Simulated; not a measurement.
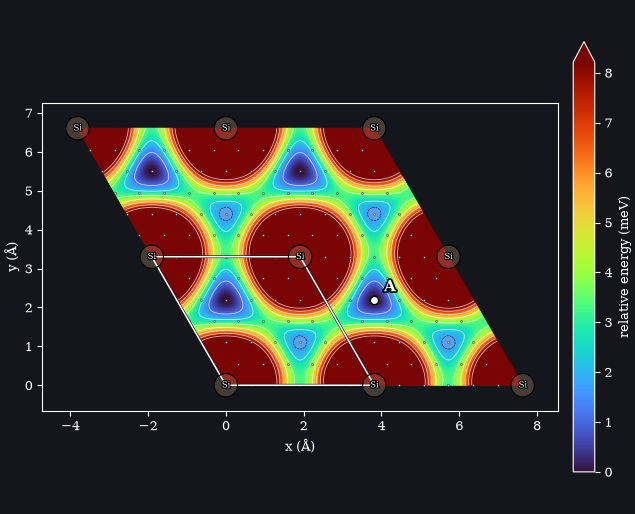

CO on a Si(001) slab cut from the P6_3/mmc phase, its upper half relaxed before the scan (32 atoms of substrate and one adsorbate in a 2 × 2 cell). 
- CO (O end down) is moved over the surface cell at a fixed height above a rigid substrate; the origin of the map has the adsorbate above Si29; the height is held at 3.40 Å.
- Places are given modulo a cell vector. The map is drawn in real space over the plane of the surface.
- The scan uses a 6 × 6 grid; 10 points were computed and 26 follow by symmetry.
- Places are given in fractions of the 1 × 1 surface cell.
- Energies: meV, counted from the lowest grid point.
- At a fixed height the lowest place need not be the adsorption site.
- Theory: DFT PBE+D3(BJ), scalar-relativistic, plane waves, PAW. Settings: cutoff 420 eV, k-mesh 6×6×1, gaussian smearing 0.05 eV, no spin polarisation.

The picture shows a smooth colour map with a few white contour lines, dots at the grid points, labelled circles for the atoms of the top layer and small ones for the second layer, the outline of one cell of the 2 × 2 shown, one colour for all values above the top of the scale, the point A. Between grid points the surface is interpolated.

Question: Find the lowest pass out of the well at A.

Answer: The easiest path leads from the well at a threefold hollow, (2/6, 4/6) of the cell vectors to the well at a threefold hollow over a second-layer Si atom, (4/6, 2/6) of the cell vectors, about 1.6 meV higher. Its highest point lies about 3.3 meV above the bottom of the first well on the interpolated surface, at about (0.95, 0.48) of the cell vectors. Seen from the upper well the barrier is about 1.7 meV. This is the barrier on the constrained surface; relaxing the other coordinates would change it.

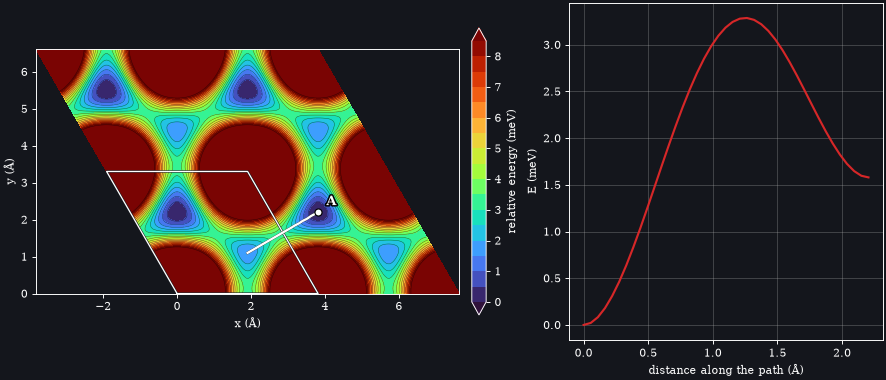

The picture shows filled contours, a line along the lowest path, the outline of one cell of the 2 × 2 shown, one colour for all values above the top of the scale, the energy along the path at the right. Between grid points the surface is interpolated.

PAW datasets: the set soft_1.

Timing: the run behind this (34 atoms in its input) needed 29 min of wall time on 2 threads of Arm Neoverse V2. Command: `dft run input.yaml --threads 2 --pin off --max-ram 6144MiB --backend cpu --events-out ev --progress --plain --runs-dir out`. The host was shared with other jobs. The program was a development build.
